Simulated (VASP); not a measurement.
This input was run:

INCAR:
```
SYSTEM = ZrS2
ALGO     = Normal         ! electronic algorithm
BPARAM   = 11.95        
CPARAM   = 0.0093       
EDIFF    = 1E-7           ! SCF threshold, eV
ENCUT    = 520            ! plane-wave cutoff, eV
ISIF     = 2              ! what is computed and relaxed
ISMEAR   = 0              ! smearing method
IVDW_NL  = 2            
LASPH    = .True.         ! aspherical terms in the spheres
LCHARG   = .False.        ! write CHGCAR
LMAXMIX  = 4              ! l up to which the mixer works
LMIXTAU  = .True.       
LREAL    = .False.        ! projectors in reciprocal space
LUSE_VDW = .True.       
LWAVE    = .False.        ! write WAVECAR
METAGGA  = R2SCAN         ! meta-GGA
NELM     = 100            ! most SCF steps
PREC     = Accurate       ! precision mode
SIGMA    = 0.02           ! smearing width, eV
```

KPOINTS:
```
k-points
0
Gamma
  8 8 4
  0 0 0
```

POSCAR:
```
ZrS2                                    
1.0
    3.6765205424      0.0000000000      0.0000000000
   -1.8382602662      3.1839601834      0.0000000000
    0.0000000000     -0.0000000000      5.8516112178
  Zr              S             
     1     2
Direct
     0.0000000000000000    0.0000000000000000    0.0000000000000000
     0.6666666699999979    0.3333333300000021    0.7535447447276215
     0.3333333300000021    0.6666666699999979    0.2464552552723782
```

KPOINTS_OPT:
```
path GMKGALHA,LM,KH
10
line-mode
reciprocal
 0.0000000000  0.0000000000  0.0000000000  G
 0.5000000000  0.0000000000  0.0000000000  M

 0.5000000000  0.0000000000  0.0000000000  M
 0.3333333333  0.3333333333  0.0000000000  K

 0.3333333333  0.3333333333  0.0000000000  K
 0.0000000000  0.0000000000  0.0000000000  G

 0.0000000000  0.0000000000  0.0000000000  G
 0.0000000000  0.0000000000  0.5000000000  A

 0.0000000000  0.0000000000  0.5000000000  A
 0.5000000000  0.0000000000  0.5000000000  L

 0.5000000000  0.0000000000  0.5000000000  L
 0.3333333333  0.3333333333  0.5000000000  H

 0.3333333333  0.3333333333  0.5000000000  H
 0.0000000000  0.0000000000  0.5000000000  A

 0.5000000000  0.0000000000  0.5000000000  L
 0.5000000000  0.0000000000  0.0000000000  M

 0.3333333333  0.3333333333  0.0000000000  K
 0.3333333333  0.3333333333  0.5000000000  H
```

System: CdI2-type ZrS2, space group P-3m1 (No. 164), 3 atoms in the cell.

VASP 6.6.1; r2SCAN+rVV10, VASP PAW PBE potentials, release 64 (Zr_sv, S), no spin polarisation, no spin-orbit coupling, 8×8×4 k mesh, 520 eV cutoff, Gaussian smearing of 0.02 eV.

Predict the main features of the density of states.

There is a gap; over the k points computed it is 1.16 eV (indirect; the smallest direct gap on the k mesh is 1.80 eV). Within the window shown, the tallest peak of the filled states lies 2.6 eV under the valence-band top, at about 4.2 states per eV and cell.

The PAW data sets were made with another functional. LDA, GGA and most meta-GGA functionals understate gaps. The cell was derived from a database entry in an earlier step, so it needn't be the measured one.

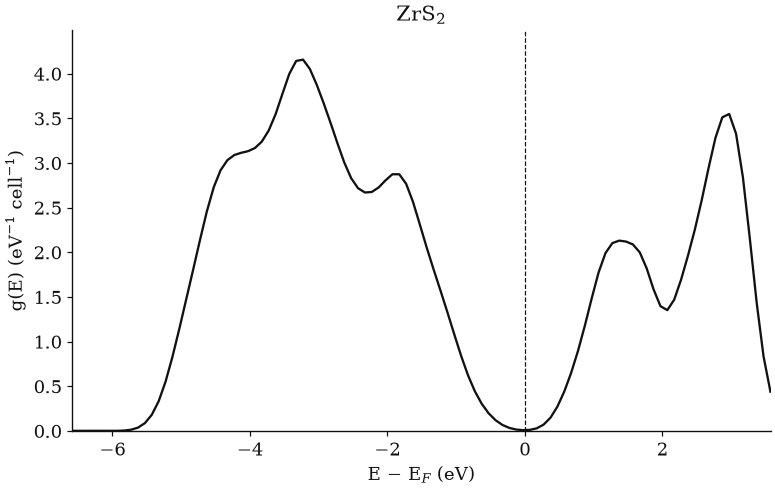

Density of states. Energies are counted from the Fermi level, put mid-gap where there is a gap. The DOS curve is built from the levels of the k mesh with Gaussians 0.55 eV wide, which also blur the band edges; ripples of that width can come from the mesh.

Run time: the VASP run behind this (3 atoms in its input) took 5.7 min on one MPI rank of Intel Xeon Platinum 8488C (Sapphire Rapids). The command was `mpirun -np 1 vasp_std > vasp.out`. The host was shared with other jobs.
